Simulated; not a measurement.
# SrLaCuO₄: what the fields show

The calculation's input:

```
crystal:
  lattice:
    - [-1.94134116, 1.94134116, 6.30434391]
    - [1.94134116, -1.94134116, 6.30434391]
    - [1.94134116, 1.94134116, -6.30434391]
  atoms:
    - { symbol: Cu, position: [0.001915, 0.001915, 0.0] }
    - { symbol: La, position: [0.360233, 0.360233, 0.0] }
    - { symbol: O, position: [0.994443, 0.494443, 0.5] }
    - { symbol: O, position: [0.494443, 0.994443, 0.5] }
    - { symbol: O, position: [0.835497, 0.835497, 0.0] }
    - { symbol: O, position: [0.173851, 0.173851, 0.0] }
    - { symbol: Sr, position: [0.639618, 0.639618, 0.0] }
basis:
  ecutwfc: 420
kpoints:
  mp_grid: { grid: [12, 12, 12] }
hamiltonian:
  xc: pbe
  hubbard: { sites: [{ species: Cu, l: d, u_eff: 4.0 }] }
scf:
  occupations: { method: gaussian, width: 0.05 }
output:
  forces: true
  stress: true
  eigenvalues: true
  write_density: true
  write_potential: true
  elf: true
  volumetric_format: npy
relax:
  adjacent_minimum: "off"
  f_tol: 0.005
  max_steps: 80
  cell: { stress_tol: 0.05 }
```

Launched as:

```sh
dft run input.yaml --threads 8 --pin off --max-ram 14336MiB --backend cpu --events-out ev --progress --plain --runs-dir out
```

Below, planes, directions and counts refer to the conventional cell (a = 3.87 Å, b = 3.87 Å, c = 12.67 Å, α = 90.00°, β = 90.00°, γ = 90.00°).

The fields are those of the run's last geometry, not of the input's.

Space group I4mm; a structure from a database of computed crystals, not necessarily the ambient phase; computed without spin polarisation; Hubbard U of 4 eV on Cu d only.

Theory: DFT PBE+U, scalar-relativistic, plane waves, PAW.

Core electrons are frozen (PAW), and the valence fields are smoothed inside the atomic spheres.

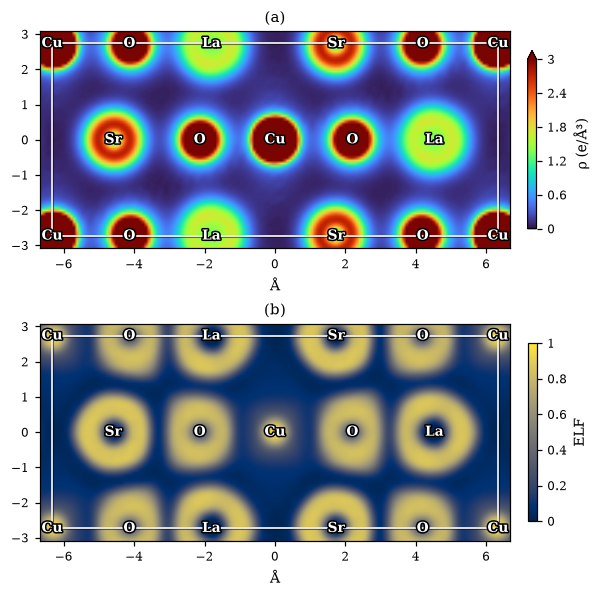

Figure 1. (a) valence electron density; (b) ELF on the (110) plane of the conventional cell.

Interpret the plot.

Answer. The section cuts through Cu, La, O and Sr sites.
La–O (2.33 Å): ρ is about 0.54 e/Å³ halfway, with its minimum of 0.49 e/Å³ about 1.3 Å from La; the ELF is about 0.30 at the midpoint: no localised pair shows between them.
Sr–O (2.46 Å): ρ at the midpoint is about 0.28 e/Å³; the ELF is about 0.10 at the midpoint; no shared electron pair shows on this line.
Cu–O (2.14 Å): ρ at the midpoint is about 0.43 e/Å³; the ELF peaks at about 0.80 in the valence shell of O, 0.6 Å from its nucleus, and is about 0.20 at the midpoint (no shared electron pair shows on this line).
Cu–O (2.20 Å): the density is about 0.38 e/Å³ at the midpoint; the ELF peaks at about 0.80 in the valence shell of O, 0.6 Å from its nucleus, and is about 0.15 at the midpoint (no shared electron pair shows on this line).
Between the atoms the lowest density in this plane is 0.05 e/Å³.
The features right at Cu, La and Sr lie inside the PAW spheres, where the map follows smoothed inner orbitals and isn't to be read closely.

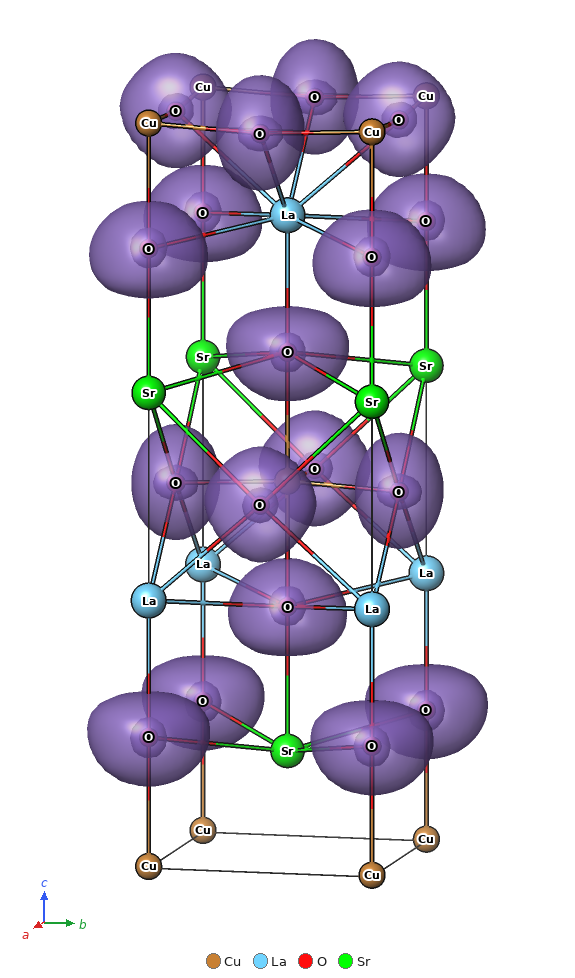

Figure 2. Isosurface of the ELF at 0.65 (purple), seen slightly off an axis. Only the valence region is drawn (cores and ρ < 0.01 e/Å³ removed). Sticks mark near contacts.

Where are the electrons localised?

Answer. At this value the surface marks out eight regions wrapped around O (the valence shell of each), counted in one cell of 14 atoms. Any copies at cell faces, edges or corners count once. Along the contacts the grid gives the following. Cu–O (1.94 Å): the ELF peaks at about 0.75 in the valence shell of O, 0.6 Å from its nucleus, and is about 0.20 at the midpoint (no shared electron pair shows on this line).

Does the calculation give a band gap?

Answer. It is metallic or semimetallic at this level of theory: no gap opens; semilocal functionals without U, or without the true magnetic order, often close the gap of such compounds.

Cost: the PBE+U cell relaxation behind this (7 atoms in its input) needed 1.7 min on 8 threads of Arm Neoverse V2, with a peak memory of 1.3 GiB. The host was shared, and the program was a development build.
